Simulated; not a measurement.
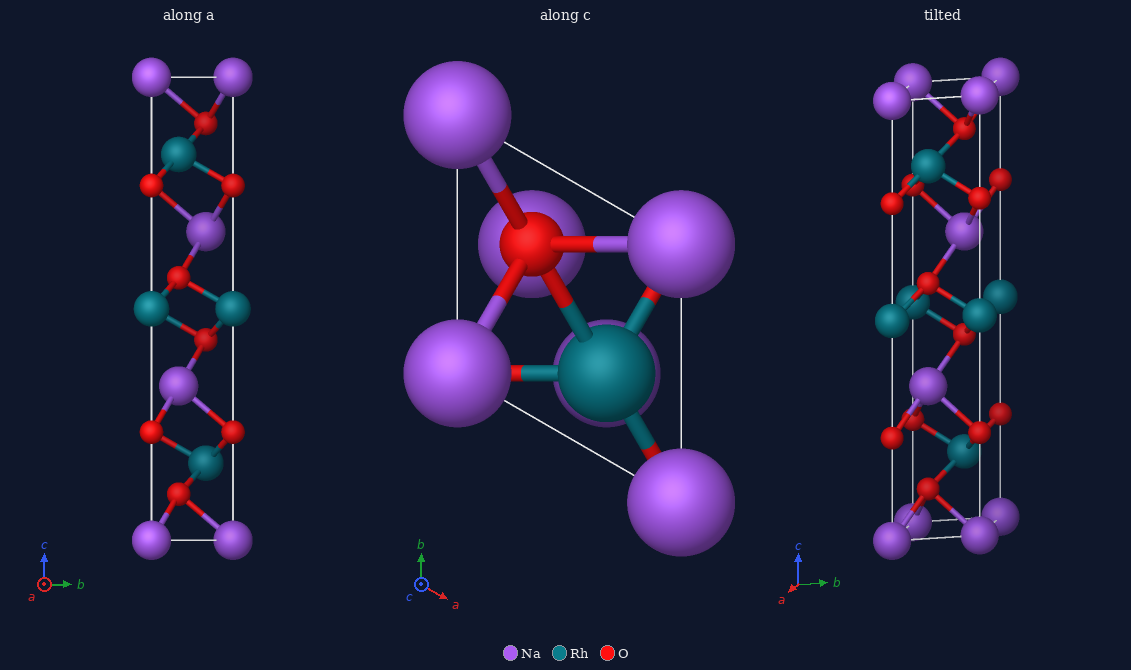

Ball-and-stick representation of a periodic structure, projected along the a axis, along the c axis and slightly off an axis. The frame is the conventional unit cell; atoms at its boundary are shown with their periodic copies.

Pairs joined by sticks: Na–O up to 2.97 Å, O–Rh up to 2.61 Å (cut-off distances).

Question: Count the atoms and give the formula.

Answer: NaRhO$_{2}$. The cell holds 3 Na, 3 Rh, 6 O, counting shared atoms by their share.

Question: Identify the Bravais lattice.

Answer: Rhombohedral (trigonal R) lattice; the crystal system is trigonal.

Question: State the space group and its number.

Answer: R-3m (No. 166), with Na on 3a, Rh on 3b and O on 6c.

Question: Give the prototype.

Answer: Α-NaFeO₂ type.

Question: What do the bonds build: molecules, chains, layers or a framework?

Answer: With all bonds counted the structure is a three-dimensional framework. Leaving out the bonds to Na, what remains is RhO2 layers parallel to (001).

It goes back to a structure listed in the Materials Project. Earlier steps of the study may have refined or changed the cell and positions. It was the input of a calculation with the program.

The run behind this (4 atoms in its input) needed 2.3 min on 2 threads of Arm Neoverse V1, with a peak memory of 1.9 GiB. The command was `dft run input.yaml --threads 2 --pin off --max-ram 2211MiB --backend cpu --events-out ev --progress --plain --runs-dir out`. The host was shared, and the program was a development build.
